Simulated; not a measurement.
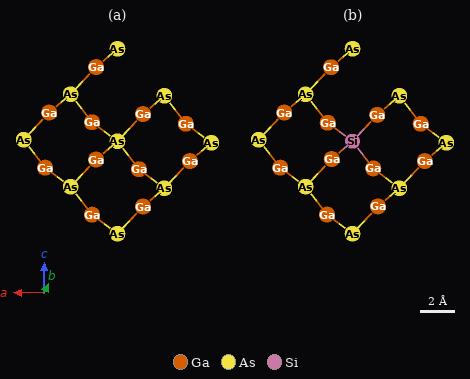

Left: perfect GaAs. Right: the same region with one point defect, after relaxing the atoms in a supercell of 32 sites. The picture is a ball-and-stick view of the atoms within 6.0 Å of one point, in a slice 4.2 Å thick across the line of sight, seen from a free direction.

Theory: DFT PBEsol, scalar-relativistic, plane waves, PAW. (plane-wave cutoff 420 eV; k-point mesh 3 × 3 × 3; occupations gaussian; smearing width 0.02 eV; collinear spin) The cell is small and the k-mesh coarse, so the numbers are rough. The axes drawn are those of the host's conventional cell.

What kind of defect was made?

Answer. An arsenic atom is replaced by silicon.

The charge state of the cell is 0.

How does the lattice respond?

Answer. In the host the As atom has 4 Ga at 2.45 Å; the Si atom ends with 4 Ga at 2.38 Å. Of the host's atoms, a gallium atom moves furthest from its site, by 0.07 Å.

Wall-clock times with 32 atoms in the input, where recorded: PBEsol single point, 44 s; PBEsol relaxation, 22 min. They ran on 4 threads of Intel Xeon at 2.1 GHz (Emerald Rapids). The times give a sense of scale, and aren't a controlled comparison. The machines were shared, and the program was a development build.
